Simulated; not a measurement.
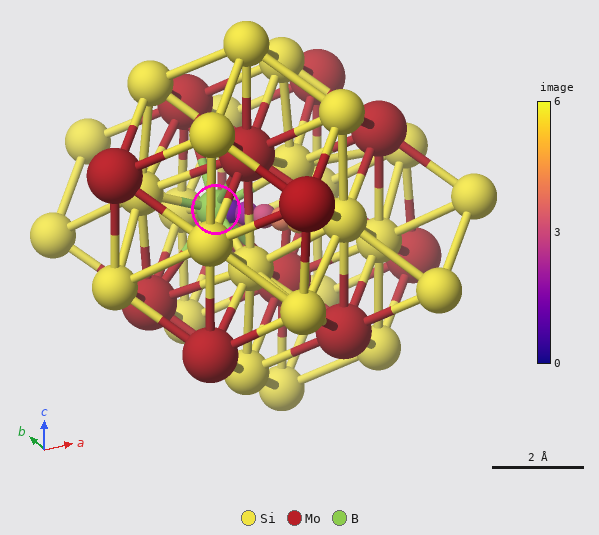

A search for the minimum-energy path of a defect cell of composition Si₁₆BMo₈ (25 atoms in the cell) by the nudged elastic band. Images are numbered from 0 (start) to 6 (end). The start is drawn whole; smaller spheres mark the moving atoms (B) in the later images, joined by lines and coloured by the number of the image. The picture is a ball-and-stick view of the atoms within 4.7 Å of the middle of the path, seen from a free direction. The moving atom is ringed, with any periodic copies. Bonds to atoms that aren't drawn are left out.

All numbers below come from an electronic-structure code, DFT PBE, scalar-relativistic, plane waves, PAW. Set-up: plane-wave cutoff 420 eV; k-point mesh 4 × 4 × 3; Gaussian smearing 0.1 eV; 5 movable images; climbing image.

Q: What moves, how far, and at what cost in energy?

A: The B atom travels furthest, 2.27 Å from end to end, along [1 −1 0], on a straight line. At the highest image its nearest neighbour (Si) is 1.78 Å away, against 1.97 Å at the start, and the surrounding atoms stand up to 0.30 Å off the mean of their end positions. Breaking: 2 B–Si (1.97 → 3.67 Å). Forming: 2 B–Si (3.67 → 1.97 Å). The two ends have the same energy, and the highest point, image 3, lies 2.44 eV above the start. The band is converged.

Limits of the set-up: the periodic images lie only 6.4 Å apart, so the values are limited by the cell's size.

The run took 8.2 min on 4 threads of Intel(R) Xeon(R) 6975P-C (Granite Rapids) (shared host), peak memory 4.1 GiB.
